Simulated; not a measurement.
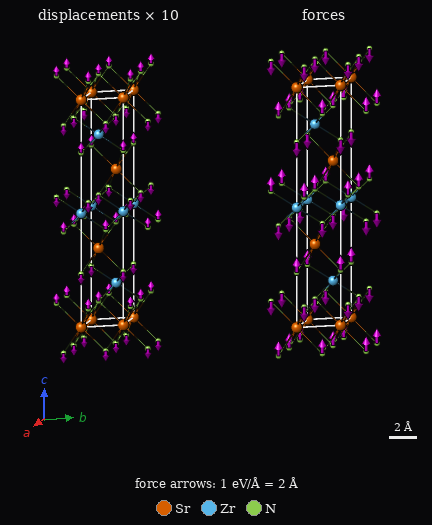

Left: a symmetric starting cell of SrZrN₂, with purple arrows for the displacements applied to it (without the part that the change of the cell carries along). Right: the displaced structure with the computed forces. Besides, the cell is strained by +5.5 % along c and +4.0 % across it (volume +14.2 %). Style: ball-and-stick. Shown: the conventional cell (3 times the calculation's cell), slightly off an axis. Lengths and directions refer to the drawn axes.

The calculation used an electronic-structure code, DFT PBE, scalar-relativistic, plane waves, PAW. Settings: plane-wave cutoff 420 eV; k-point mesh 12 × 12 × 12; occupations gaussian; smearing width 0.05 eV; no spin polarisation.

Question: How do the forces relate to the distortion?

Answer: The N atoms are displaced by 0.09 Å relative to the cell. No relaxation follows. The starting cell wasn't computed here and needn't be at equilibrium, so pressure and forces aren't due to the change alone. Some distances before and after: N–Sr 2.637 → 2.822 Å, N–Zr 2.282 → 2.337 Å. The space group stays R-3m (No. 166). The pressure is −13.3 GPa (not all of it need come from the change, since the unchanged cell can be under pressure at this level too). The principal stresses (compression positive) are −15.1 GPa along c and −12.4 GPa across it. The largest forces, 0.63 eV/Å, act on 2 N atoms of the calculation's cell. The forces point straight back along the displacements (cosine −1.00).

The PBE single point behind this (4 atoms in its input) took 38 s of wall time on one thread (processor not recorded). Launch command: `dft run input.yaml --threads 1 --pin off --max-ram 1331MiB --backend cpu --events-out ev --progress --plain --runs-dir out`. The program was a development build.
